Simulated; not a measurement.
HfO₂: several calculations on one system

### Scan

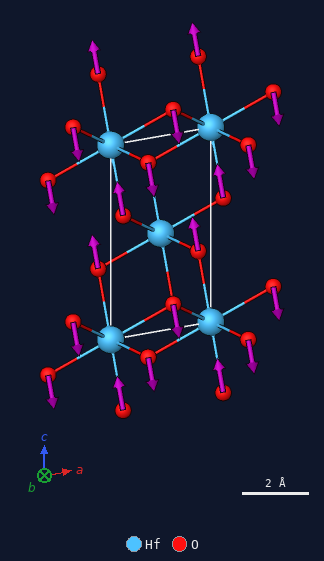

A scan of solid HfO₂ (Fm-3m): a normal mode of wave vector (0, 0, 1/2) of the primitive cell, folded into a doubled cell, is frozen in with the cell fixed, the amplitude being the largest displacement of an atom. The picture shows the reference cell. The purple arrows give the direction of positive displacement. Style: ball-and-stick. Shown: the cell of the calculation, along the b axis.

Level of theory: DFT PBE, scalar-relativistic, plane waves, PAW. (plane-wave cutoff 420 eV; k-point mesh 6 × 6 × 8; occupations gaussian; smearing width 0.05 eV; no spin polarisation). Energies (free energies at the smearing named) are counted from the relaxed crystal.

```
Hf O
1.0
     0.00000   -2.54881   -2.54881
    -2.54881    0.00000   -2.54881
     2.54881    2.54881   -5.09761
Hf O
2 4
Direct
  0.00000 0.00000 0.00000
  0.50000 0.50000 0.50000
  0.12500 0.12500 0.62500
  0.62500 0.62500 0.12500
  0.37500 0.37500 0.87500
  0.87500 0.87500 0.37500
```

Q: Give the energy at each point (the amplitude: −0.120, −0.090, −0.060, −0.030, 0.000, 0.015, 0.030, 0.045, 0.060, 0.075, 0.090, 0.105, 0.120 Å).

A:
```
largest displacement (Å)  ΔE (meV/cell)
                  −0.120            430
                  −0.090            242
                  −0.060            108
                  −0.030             27
                   0.000              0
                   0.015              7
                   0.030             27
                   0.045             61
                   0.060            108
                   0.075            168
                   0.090            242
                   0.105            330
                   0.120            430
```

Points that are alike by symmetry were computed once.

The harmonic wavenumber of the mode is 488 cm⁻¹, a stable vibration. The lowest computed point lies at the amplitude 0.00 Å (0 meV/cell). At the ends of the scan the energy is 430 meV/cell (−0.12 Å) and 430 meV/cell (0.12 Å). The well is symmetric. At the highest point the shortest interatomic distance is 2.10 Å, against 2.21 Å in the reference. The distortion takes the space group from Fm-3m to R-3m.

As a plot (hollow markers are points alike by symmetry):

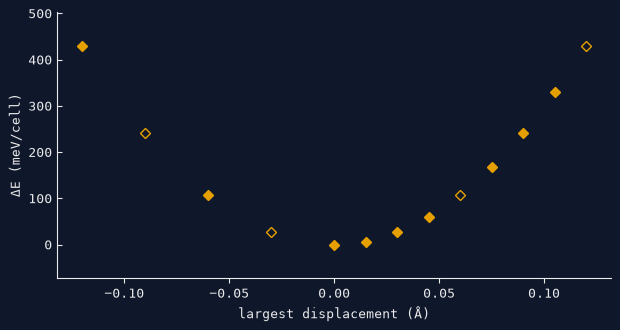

### Scan

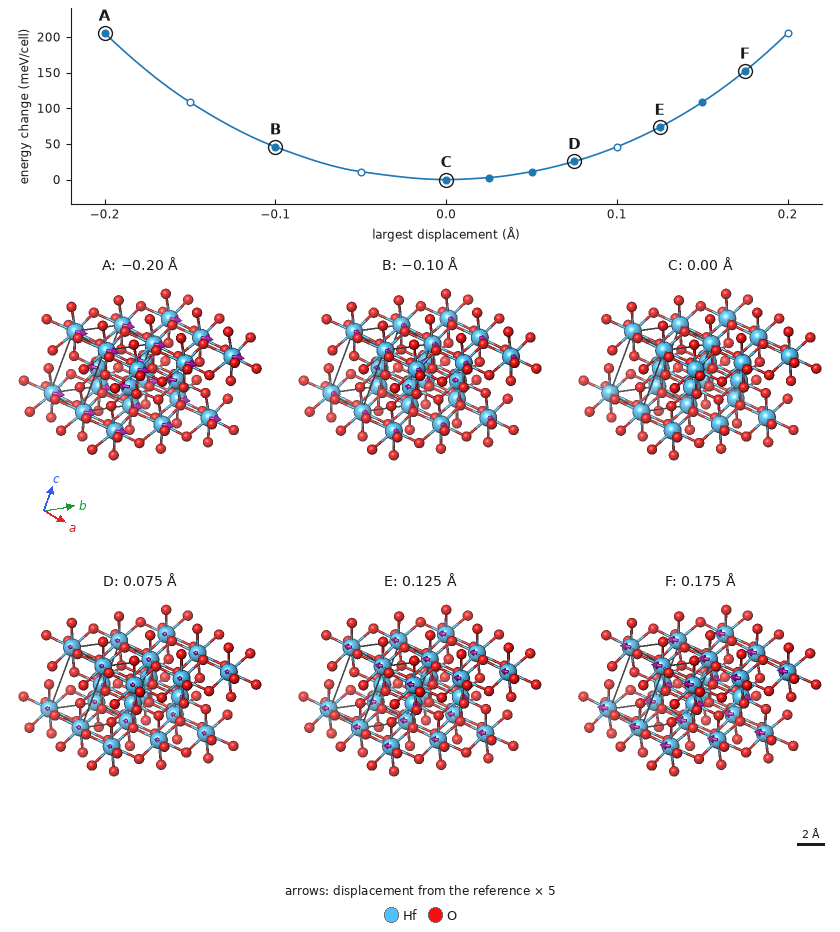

A scan of a crystal of HfO2 (Fm-3m): a normal mode of wave vector (0, 0, 1/2) of the primitive cell, folded into a doubled cell, (one arbitrary combination within a set of 2 degenerate modes) is frozen in with the cell fixed, the amplitude being the largest displacement of an atom. The lettered frames are marked on the plot. Hollow markers are points alike by symmetry, not computed again. A ball-and-stick model of the cell of the calculation, repeated 2 × 2 × 1 with one cell outlined, seen slightly off an axis, with a slight tilt. Purple arrows: displacements from the reference.

These are results of DFT PBE, scalar-relativistic, plane waves, PAW, not measurements. Settings: plane-wave cutoff 420 eV; k-point mesh 6 × 6 × 8; occupations gaussian; smearing width 0.05 eV; no spin polarisation. Energies (free energies at the smearing named) are counted from the relaxed crystal.

> Read off the main features of the energy profile.

The harmonic wavenumber of the mode is 82 cm⁻¹, a stable vibration. The lowest computed point lies at the amplitude 0.00 Å (0.0 meV/cell). At the ends of the scan the energy is 205.4 meV/cell (−0.20 Å) and 205.4 meV/cell (0.20 Å). The well is symmetric. At the highest point the shortest interatomic distance is 2.04 Å, against 2.21 Å in the reference.

### Energy map

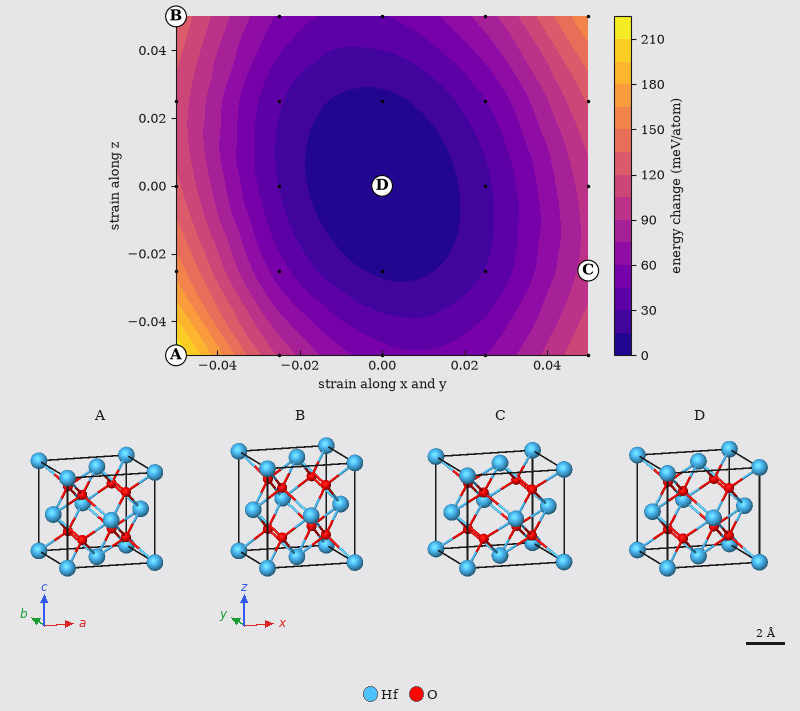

Energy scan for solid HfO2 (Fm-3m), in which the cell is strained equally along x and y and separately along z, with the atoms kept at their fractional coordinates. x, y and z are the Cartesian axes of the input. The map is interpolated between the computed points (dots). The lettered frames are marked on it. Style: ball-and-stick. Shown: the conventional cell (4 times the calculation's cell), slightly off an axis. Lengths and directions refer to the drawn axes.

Theory: DFT PBE, scalar-relativistic, plane waves, PAW. (plane-wave cutoff 420 eV; k-point mesh 8 × 8 × 8; occupations gaussian; smearing width 0.05 eV; no spin polarisation). Energies (free energies at the smearing named) are counted from the relaxed crystal.

> What does the map show?

In pairs of (strain along x and y; strain along z): the lowest computed point lies at (0.000, 0.000) (0.0 meV/atom), the highest at (−0.050, −0.050) (224.7 meV/atom). The valley is tilted: raising the in-plane strain is made harder by raising the strain along z. Over the ranges scanned the energy rises more along the first axis, the in-plane strain. The pressure runs from −26.4 GPa at (0.050, 0.050) to 52.3 GPa at (−0.050, −0.050). The frames lie at A (−0.050, −0.050): 224.7 meV/atom, B (−0.050, 0.050): 131.7 meV/atom, C (0.050, −0.025): 97.3 meV/atom, D (0.000, 0.000): 0.0 meV/atom.

The computed points:

Rows: strain along x and y; columns: strain along z; values in meV/atom.

```csv
,−0.050,−0.025,0.000,0.025,0.050
−0.050,224.7,159.4,124.1,115.7,131.7
−0.025,102.0,51.7,29.2,32.0,57.4
0.000,50.7,12.2,0.0,11.3,43.9
0.025,59.6,30.4,26.1,44.0,81.9
0.050,119.4,97.3,98.9,121.6,163.0
```

### Softest mode

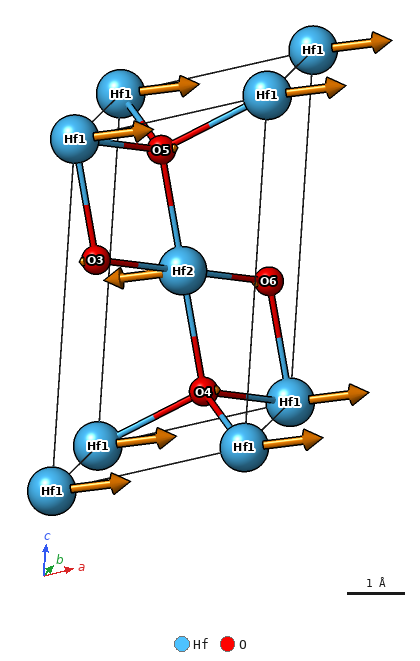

The lowest mode of crystalline HfO₂, space group Fm-3m (No. 225), at the zone centre of a doubled cell. The orange arrows give the relative displacements of the atoms. A ball-and-stick model of the cell of the calculation, seen slightly off an axis.

The calculation used an electronic-structure code, DFT PBE, scalar-relativistic, plane waves, PAW. Set-up: plane-wave cutoff 420 eV; k-point mesh 6 × 6 × 8; occupations gaussian; smearing width 0.05 eV; no spin polarisation.

Frequencies are those without the non-analytic (LO–TO) term.

Question: Is this crystal at a minimum with respect to the drawn distortion?

Answer: Yes: this softest mode has a real frequency, and so have all others here. That speaks for this wave vector alone: the rest of the zone isn't judged here. This is a doubly degenerate mode (one member of the set is drawn) at 10.2 meV, the lowest level (the three translations aside). All motion is along [2 −1 0] of the drawn cell; atoms of one kind move against one another, with no net shift of any sublattice; it stretches short Hf–O bonds (2.21 Å). It changes sign from one half of the doubled cell to the other: it belongs to the zone boundary, q = (0, 0, 1/2) in the reciprocal vectors of the undoubled cell.

Wall time of the runs, where recorded: PBE single point (42 runs, 3 to 6 atoms), 1.6 to 20 s each on 1 to 2 threads; PBE phonon run, 2.7 min on 2 threads. They ran on Intel Xeon Platinum 8259CL (Skylake/Cascade Lake) or Intel Xeon at 2.5 GHz (Skylake/Cascade Lake). Launch command of the longest: `dft run input.yaml --threads 2 --pin off --max-ram 5120MiB --backend cpu --events-out ev --progress --plain --runs-dir out`. Each time covers all that its run computed. The hosts were shared, and the program was a development build.
